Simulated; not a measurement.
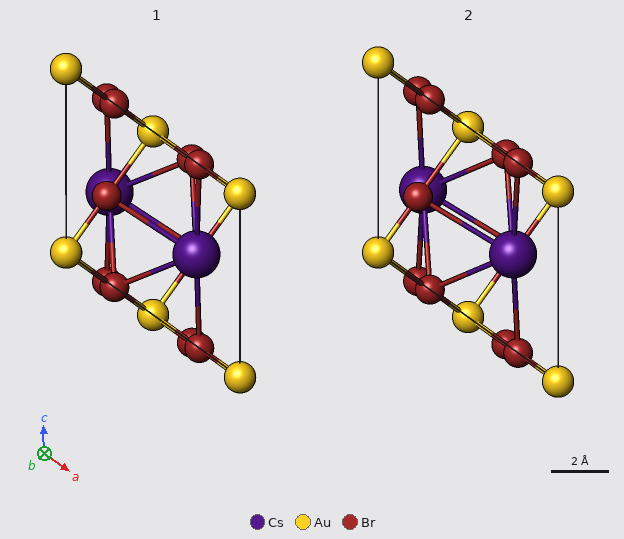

Two geometries of crystalline CsAuBr$_{3}$ (set up in I4/mmm), drawn at one scale. One is the start of a relaxation, the other its converged end. The picture is a ball-and-stick view of the cell of the calculation, seen along the b axis.

Theory: DFT LDA, scalar-relativistic, plane waves, PAW. Settings: plane-wave cutoff 420 eV; k-point mesh 6 × 6 × 6; occupations gaussian; smearing width 0.02 eV; no spin polarisation; cell and atoms relaxed; force threshold 0.005 eV/Å; at most 80 steps.

Question: Which of the two is the end point?

Answer: Structure 1 is the relaxed one. The energy falls by 25.4 meV per atom in 5 accepted moves (6 points after the start). Largest force component: 0.28 eV/Å at the start, 0.0021 eV/Å at the end. Pressure: −1.08 GPa at the start and 0.00 GPa at the end. The SCF was repeated once at an unchanged geometry on a basis and grid sized afresh for the cell, which shifted the energy by 0.5 meV per atom at most. The largest moves relative to the cell, 0.13 Å, are those of Br atoms. Au and Cs stay in place. The volume changes by −9.9 %, with a = b = c 7.878 → 7.612 Å (−3.4 %), γ 88.3° → 88.2°. Among the contacts that change: Au–Br 3.051 → 2.817 Å, Au–Br 3.254 → 3.035 Å, Br–Cs 3.903 → 3.757 Å, Br–Cs 3.951 → 3.810 Å. Among the angles between lasting bonds that change: Cs–Br–Cs 171.1° → 174.9°, Cs–Br–Cs 167.4° → 170.8°. The space group stays I4/mmm (No. 139). The run took 4.9 min on 2 threads of Intel(R) Xeon(R) Processor @ 2.50GHz (Skylake/Cascade Lake), with other jobs on the host, peak memory 0.88 GiB.
